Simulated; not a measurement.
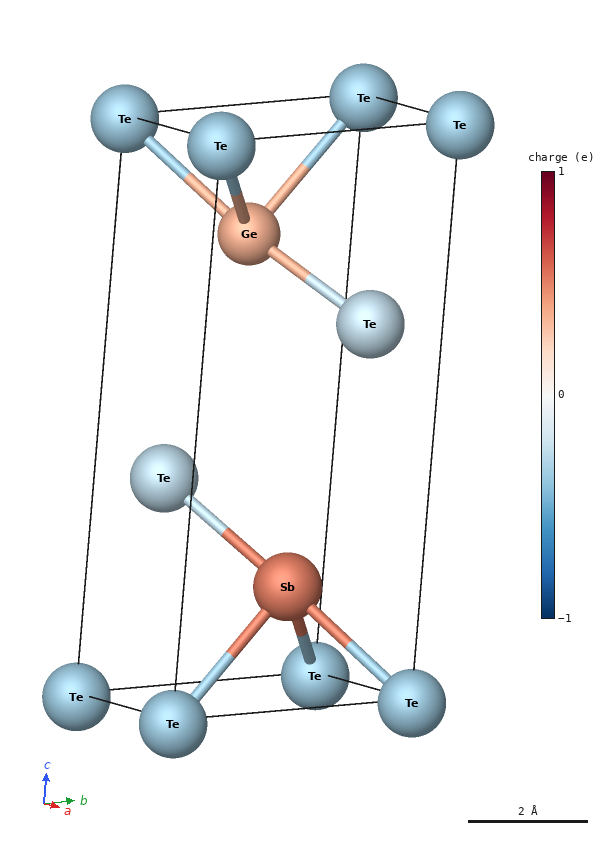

The crystal in a ball-and-stick representation, seen slightly off an axis. The wireframe shows the cell (the run's own, in a reduced setting). The atoms of this GeSbTe3 cell are coloured by their Bader charge.

Theory: DFT PBEsol, scalar-relativistic, plane waves, PAW. Numerical settings: a basis cut at 420 eV, k-points about 0.15 Å⁻¹ apart, Gaussian smearing of 0.1 eV, no spin polarisation.

### Which way does the charge move?

Most positive: Sb; most negative: Te. Charges: about Ge +0.3 e; Sb +0.5 e; Te -0.4 to -0.2 e.

The structure comes from a structure listed in the Materials Project. Earlier steps of the study may have refined or changed the cell and positions. The program was used for an electronic-structure calculation on it.
